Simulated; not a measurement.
## Run report: Sn8HO16 (charge +1), geometry relaxation (part 3 of 3)

Sn8HO16 (defect cell, 25 atoms in the cell, total charge +1); DFT PBE, scalar-relativistic, plane waves, PAW, no spin polarisation; cutoff 420 eV, 3×3×3 k-mesh, Gaussian smearing of 0.02 eV. The structure derives from an entry of the Crystallography Open Database.

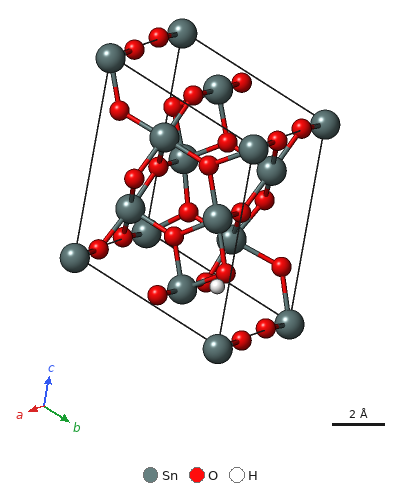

Fig. 1: The geometry at step 9 of the log (ball-and-stick view of the cell of the calculation, seen slightly off an axis).

### Trajectory as extended XYZ (Å, eV, eV/Å), 4 of the 13 frames kept, from step=1 to step=13
```
25
Lattice="-4.8274 -4.8274 0.0000 4.8274 -4.8274 0.0000 0.0000 4.8274 6.4761" Properties=species:S:1:pos:R:3:forces:R:3 step=1 energy=-57295.77397
Sn    0.0000   -4.8274    0.0000    0.2015   1.1738  -0.5590
Sn    0.0000   -4.8274    3.2381   -0.3396   0.3049   0.5066
Sn    0.0000    0.0000    0.0000   -0.1924  -1.8497  -0.9818
Sn    0.0000    0.0000    3.2381    0.5195  -0.5188   0.8303
Sn    2.4137   -2.4137    1.6190   -1.4868   0.3814   0.6352
Sn    2.4137   -2.4137    4.8571    0.4555   0.5353  -0.8086
Sn   -2.4137   -2.4137    1.6190    1.4616  -0.0064   0.8786
Sn   -2.4137   -2.4137    4.8571   -0.3700  -0.3272  -0.5324
O     1.4798   -3.3476    0.0000    0.2276   0.0822   0.1645
O     1.4798   -3.3476    3.2381    0.0738  -0.1127  -0.1032
O    -3.3476   -3.3476    0.0000   -1.4553   0.4488   0.8545
O    -3.3476   -3.3476    3.2381   -0.1309   0.0286  -0.2717
O     0.9339   -0.9339    1.6190   -0.1552   0.2975  -0.1637
O     0.9339   -0.9339    4.8571   -0.0429  -0.1156   0.2265
O     0.9339   -5.7613    1.6190   -0.3056  -0.9804  -0.5428
O    -3.8935   -0.9339    4.8571    0.1111   0.0693   0.1404
O    -1.4798   -6.3072    0.0000    0.9515  -0.4680   0.5761
O     3.3476   -1.4798    3.2381    0.0758  -0.0953  -0.2456
O    -1.4798   -1.4798    0.0000   -0.2294  -0.1021   0.1522
O    -1.4798   -1.4798    3.2381   -0.0036   0.1743  -0.1416
O     3.8935   -3.8935    1.6190    0.6625   1.3927  -0.8975
O    -0.9339    0.9339    4.8571   -0.1760  -0.0062   0.1058
O    -0.9339   -3.8935    1.6190    0.0274  -0.1602  -0.1563
O    -0.9339   -3.8935    4.8571    0.0826   0.0912   0.2923
H     0.0195   -7.3837    0.8052    0.0375  -0.2374   0.0412
25
Lattice="-4.8274 -4.8274 0.0000 4.8274 -4.8274 0.0000 0.0000 4.8274 6.4761" Properties=species:S:1:pos:R:3:forces:R:3 step=5 energy=-57297.62249
Sn    0.0137   -4.7886   -0.0094   -0.0624  -0.2447   0.1040
Sn   -0.0005   -4.8712    3.2100    0.0355   0.0772  -0.0985
Sn   -0.0152   -0.1231   -0.0819    0.3449  -0.4235  -0.5478
Sn    0.0192    0.0854    3.2448    0.1442  -0.2453   0.4692
Sn    2.3576   -2.3415    1.6216   -0.1507   0.2703  -0.0302
Sn    2.3332   -2.4020    4.8537   -0.1844  -0.2718   0.1754
Sn   -2.3645   -2.3992    1.6608   -0.1986  -0.0576  -0.2799
Sn   -2.3418   -2.4051    4.8700    0.0980   0.0120   0.0312
O     1.4992   -3.3305    0.0147    0.1375   0.0510   0.0468
O     1.4938   -3.3859    3.2001    0.0999   0.0700  -0.0202
O    -3.5981   -3.2102    0.0874    1.1552  -0.2124  -0.6732
O    -3.2895   -3.3316    3.2703   -0.1688  -0.0272  -0.0901
O     0.8877   -0.8918    1.6045   -0.1610   0.1314   0.0628
O     0.9324   -0.8725    4.8346   -0.0178  -0.0564   0.0470
O     0.8795   -5.8404    1.6089    0.1299   0.4146   0.0830
O    -3.8310   -0.9409    4.8356   -0.0783  -0.0218  -0.0945
O    -1.3952   -6.3494    0.0107   -0.4518   0.2851  -0.0985
O     3.2938   -1.4695    3.2566    0.0959  -0.0282  -0.1670
O    -1.5221   -1.5032    0.0013    0.0392   0.1536   0.0139
O    -1.4617   -1.3908    3.2206    0.0799   0.0847  -0.0278
O     4.1344   -3.5916    1.4831   -1.1069  -0.9840   0.7949
O    -0.9983    0.9529    4.8768    0.1169   0.0361  -0.2051
O    -0.9441   -3.8957    1.6038    0.0318  -0.0573   0.0355
O    -0.9285   -3.9469    4.8252   -0.0175   0.1300   0.0630
H     0.0384   -7.8970    0.9868    0.0886   0.9139   0.4062
25
Lattice="-4.8274 -4.8274 0.0000 4.8274 -4.8274 0.0000 0.0000 4.8274 6.4761" Properties=species:S:1:pos:R:3:forces:R:3 step=9 energy=-57298.29546
Sn   -0.0005   -4.8568   -0.0214    0.0328  -0.0509   0.0346
Sn   -0.0030   -4.8582    3.1950    0.0449  -0.0480  -0.0286
Sn    0.0455   -0.0008   -0.1038   -0.0487   0.0569   0.0148
Sn    0.0457    0.0033    3.2771   -0.0418   0.0538  -0.0171
Sn    2.2618   -2.3337    1.5878    0.0808  -0.0673   0.0033
Sn    2.4298   -2.4214    4.8251    0.0114  -0.0078  -0.0096
Sn   -2.3204   -2.4131    1.5876   -0.0475   0.0477   0.0101
Sn   -2.3954   -2.4197    4.8261    0.0123  -0.0177   0.0019
O     1.5364   -3.4209   -0.0071    0.0107  -0.0069  -0.0173
O     1.5371   -3.4240    3.1817    0.0083  -0.0001   0.0131
O    -3.2698   -3.3914   -0.0238    0.0455  -0.0222  -0.0514
O    -3.2661   -3.3929    3.2000    0.0471  -0.0124   0.0417
O     0.7965   -0.9097    1.5873    0.0151  -0.0025   0.0024
O     0.9014   -0.9989    4.8551   -0.0272   0.0034  -0.0251
O     0.7724   -6.0084    1.5874    0.0968   0.2661  -0.0152
O    -3.9272   -1.0015    4.7939   -0.0257   0.0117   0.0316
O    -1.5744   -6.2472   -0.0183   -0.0437   0.0221  -0.0355
O     3.2518   -1.4206    3.1934   -0.0483   0.0205   0.0384
O    -1.5144   -1.3812   -0.0209   -0.0010   0.0085  -0.0171
O    -1.5141   -1.3789    3.1956    0.0040   0.0076   0.0089
O     4.0972   -3.5652    1.5856   -0.2128  -0.3692  -0.0296
O    -0.8678    0.9886    4.8404    0.0130  -0.0116   0.0072
O    -0.8379   -3.8558    1.5869   -0.0160   0.0068  -0.0009
O    -0.8675   -3.8398    4.8101    0.0150  -0.0108  -0.0029
H    -0.1250   -7.5918    1.5695    0.0747   0.1223   0.0421
25
Lattice="-4.8274 -4.8274 0.0000 4.8274 -4.8274 0.0000 0.0000 4.8274 6.4761" Properties=species:S:1:pos:R:3:forces:R:3 step=13 energy=-57298.31153
Sn    0.0011   -4.8520   -0.0196   -0.0017   0.0007   0.0022
Sn    0.0009   -4.8519    3.1926    0.0007  -0.0001  -0.0015
Sn    0.0454   -0.0037   -0.1075   -0.0005  -0.0006   0.0033
Sn    0.0455   -0.0037    3.2806   -0.0014   0.0001  -0.0049
Sn    2.2619   -2.3355    1.5865   -0.0021   0.0031  -0.0005
Sn    2.4333   -2.4198    4.8238    0.0017   0.0001   0.0009
Sn   -2.3254   -2.4046    1.5865   -0.0083   0.0009   0.0001
Sn   -2.3942   -2.4196    4.8254    0.0014  -0.0001  -0.0007
O     1.5336   -3.4124   -0.0134   -0.0007   0.0008  -0.0007
O     1.5336   -3.4125    3.1864   -0.0007   0.0005   0.0004
O    -3.2773   -3.3846   -0.0242    0.0002  -0.0016   0.0011
O    -3.2773   -3.3847    3.1972    0.0005  -0.0007  -0.0008
O     0.8039   -0.9063    1.5866    0.0024  -0.0024  -0.0004
O     0.9039   -0.9972    4.8561    0.0007   0.0014  -0.0003
O     0.8160   -5.9458    1.5865    0.0031   0.0036   0.0002
O    -3.9236   -0.9970    4.7932    0.0011   0.0007  -0.0007
O    -1.5664   -6.2515   -0.0161    0.0006   0.0008  -0.0002
O     3.2611   -1.4242    3.1891    0.0002   0.0009   0.0004
O    -1.5092   -1.3853   -0.0264    0.0008  -0.0022  -0.0012
O    -1.5091   -1.3854    3.1994    0.0004  -0.0019   0.0011
O     4.0688   -3.6071    1.5862   -0.0053  -0.0117   0.0019
O    -0.8710    0.9838    4.8405    0.0001  -0.0002   0.0018
O    -0.8477   -3.8520    1.5865    0.0004   0.0009  -0.0004
O    -0.8710   -3.8436    4.8086   -0.0007   0.0004  -0.0013
H    -0.1448   -7.6435    1.5861    0.0071   0.0063   0.0003
```

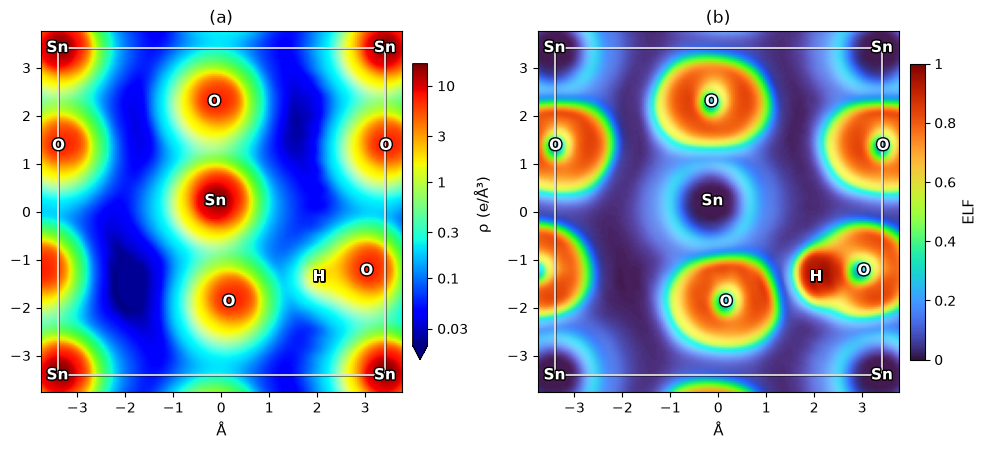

Fig. 2: (a) valence charge density (pseudo); (b) ELF on the (001) plane of the calculation cell. Atoms in the plane: Sn, O and H. O–H (1.00 Å): ρ is about 3.6 e/Å³ halfway; the ELF climbs to about 1 towards the hydrogen, as it does in any bond to H; a covalent bond by its length. Sn–O (2.04 Å): ρ at the midpoint is about 0.68 e/Å³; the ELF is about 0.25 at the midpoint. Sn–O (2.07 Å): ρ at the midpoint is about 0.64 e/Å³; the ELF is about 0.25 at the midpoint. Sn–O (2.21 Å): the density is about 0.47 e/Å³ at the midpoint; the ELF is about 0.20 at the midpoint. Away from the nuclei the density in this plane falls to 0.01 e/Å³ at its lowest. The plotted fields are those of the smooth pseudo-waves, so they aren't physical inside the PAW spheres.

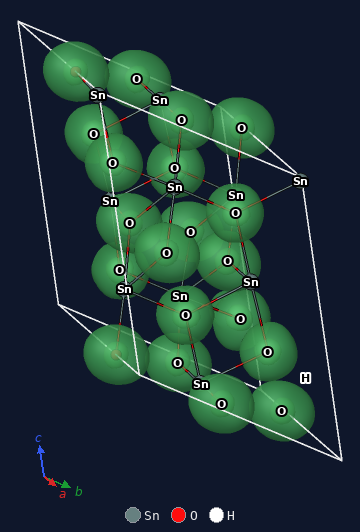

Fig. 3: Isosurface of the electron localisation function at 0.7 (green), seen slightly off an axis. Core shells and regions of very low density are left out. Sticks mark near contacts. The outline is the calculation cell. Values along some short contacts: Sn–O (2.04 Å): the ELF is about 0.25 at the midpoint.

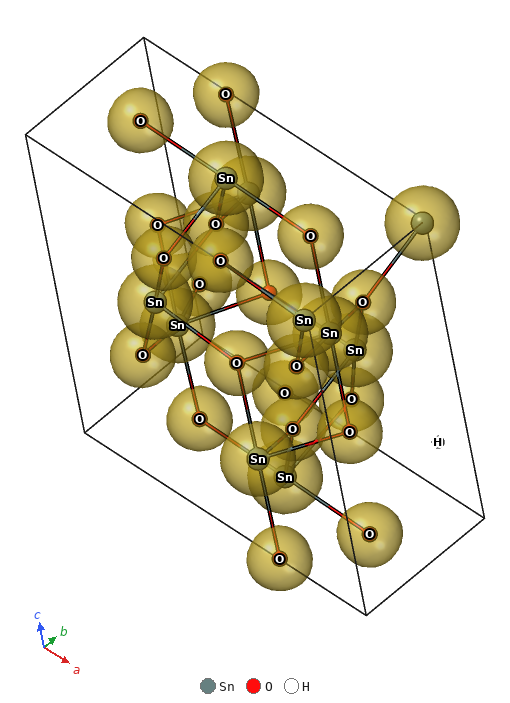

Fig. 4: Isosurface of the valence pseudo-density at 1.5 e/Å³ (yellow), seen slightly off an axis. Sticks mark near contacts. The outline is the calculation cell. At this value the density breaks into separate islands; it holds about 60 % of the electrons treated as valence (semicore included). It is pinched off along the Sn–O (2.04 Å), Sn–O (2.09 Å) and Sn–O (2.21 Å) contacts. On the grid the lowest density along these lines, outside the cores, is 2 e/Å³ (O–H, 1.00 Å), 0.68 e/Å³ (Sn–O, 2.04 Å), 0.62 e/Å³ (Sn–O, 2.09 Å) and 0.47 e/Å³ (Sn–O, 2.21 Å).

### Summary

| quantity | value |
| --- | --- |
| outcome | converged |
| electrons treated | 208 |
| free energy | −57298.3115 eV |
| Fermi energy | 9.084 eV |
| gap on the k-point mesh | 0.82 eV |
| final volume | 301.84 Å³ |
| largest force (length of the vector) at the end | 0.013 eV/Å |
| hardware | 4 threads of Intel Xeon (Sapphire Rapids), 64 GiB of memory available, shared host |
| wall time | 4.7 min (CPU time 18 min) |
| peak memory | 1.4 GiB |
